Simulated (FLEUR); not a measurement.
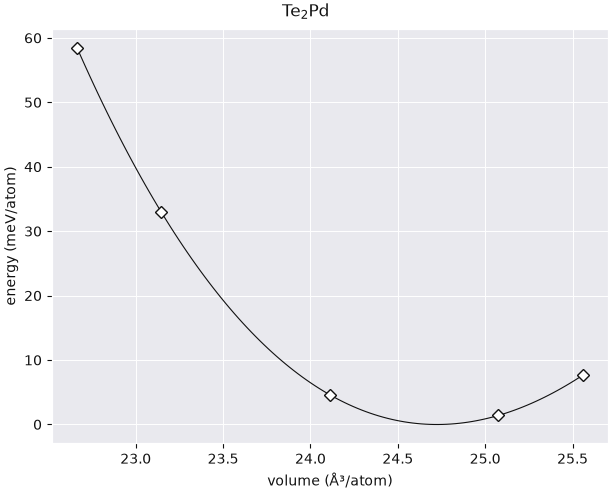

The plot gives the computed energy against volume for Te₂Pd, space group P-3m1 (No. 164).

The given structure:
```
CELL_PARAMETERS angstrom
4.03650 0.00000 0.00000
-2.01825 3.49571 0.00000
0.00000 0.00000 5.12620
ATOMIC_POSITIONS crystal
Te 0.66667 0.33333 0.75000
Te 0.33333 0.66667 0.25000
Pd 0.00000 0.00000 0.00000
```

Method: all-electron LAPW DFT, no spin polarisation; energies at scaled volumes of the given cell, shape and fractions fixed, counted from the fit's minimum, third-order Birch-Murnaghan fit (FLEUR MaX-R8.1 (later development tree)). Level: PBEsol.

```json
{"setting": "k mesh", "value": "8×8×5"}
{"setting": "occupations", "value": "Fermi–Dirac"}
{"setting": "smearing width", "value": "0.05 eV"}
{"setting": "potentials", "value": "all electron"}
{"setting": "program settings", "value": "basis FLAPW, kmax 4.58 1/bohr"}
```

**How stiff is the solid, and where is its volume at rest?**

A third-order Birch–Murnaghan fit gives V0 = 24.72 Å³/atom, B0 = 92.7 GPa and B′ = 4.7.

Keep in mind: shape and atomic fractions are frozen while scaling, which makes layered, chain and framework solids too stiff.
